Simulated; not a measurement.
Consider YP.

Space group Fm-3m.

Input

```
crystal:
  lattice:
    - [0.0, 2.826, 2.826]
    - [2.826, 0.0, 2.826]
    - [2.826, 2.826, 0.0]
  atoms:
    - { symbol: "Y", position: [0.5, 0.5, 0.5] }
    - { symbol: P, position: [0.0, 0.0, 0.0] }
basis:
  ecutwfc: 420
  fft_grid_basis: typed
kpoints:
  mp_grid: { grid: [10, 10, 10] }
hamiltonian:
  xc: pbe
scf:
  occupations: { method: gaussian, width: 0.05 }
output:
  forces: true
  stress: true
  eigenvalues: true
  bader: true
  write_density: true
  volumetric_format: npy
  elf: true
```

Run with:

```sh
dft run input.yaml --threads 1 --pin off --max-ram 2560MiB --backend cpu --events-out ev --progress --plain --runs-dir out
```

The picture shows the conventional cell (a = 5.65 Å, b = 5.65 Å, c = 5.65 Å, α = 90.00°, β = 90.00°, γ = 90.00°).

Computed with an electronic-structure code, DFT PBE, scalar-relativistic, plane waves, PAW.

How does the converged density differ from a superposition of free atoms?

Answer. P–Y (2.83 Å): Δρ is +0.04 e/Å³ at the midpoint. Over the whole cell, outside the masked cores, the largest gain, 0.06 e/Å³, lies 1.0 Å from a phosphorus nucleus, and the largest loss, 0.05 e/Å³, lies 1.2 Å from an yttrium nucleus. In all about 0.24 e an atom is rearranged against the free atoms. Bader charges: Y +1.76 and P −1.76 e.

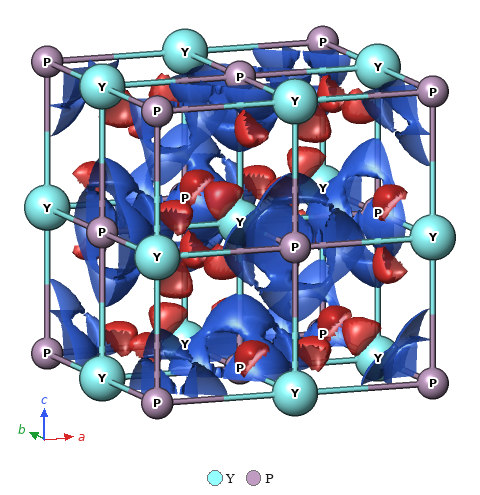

Computed deformation density: blue surfaces at +0.04 and red ones at −0.04 e/Å³, in the conventional cell seen at an oblique angle (the regions close to the nuclei are left out).

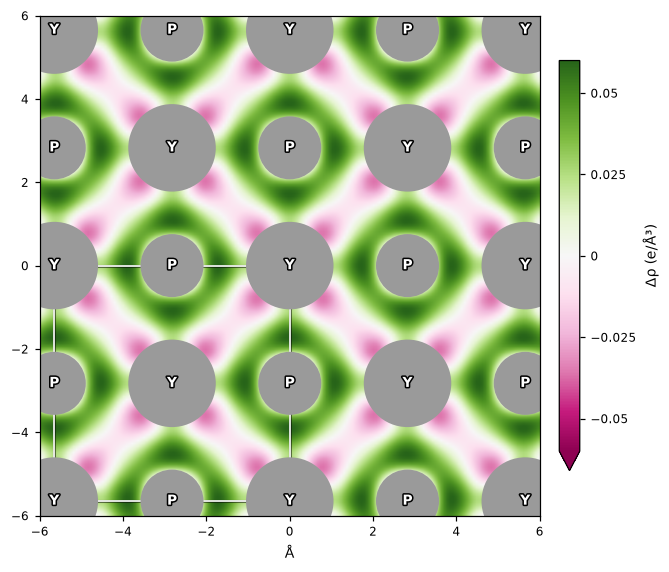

Computed deformation density: a map on the (100) plane of the conventional cell, with grey discs over the atomic cores.

Cores are masked to 1.0 Å (Y) and 0.8 Å (P).

In a PAW calculation such maps are meaningful between the atoms, not at the nuclei.

The run took 8.5 s on 1 thread of Arm Neoverse V2, with other jobs on the host, peak memory 0.31 GiB.
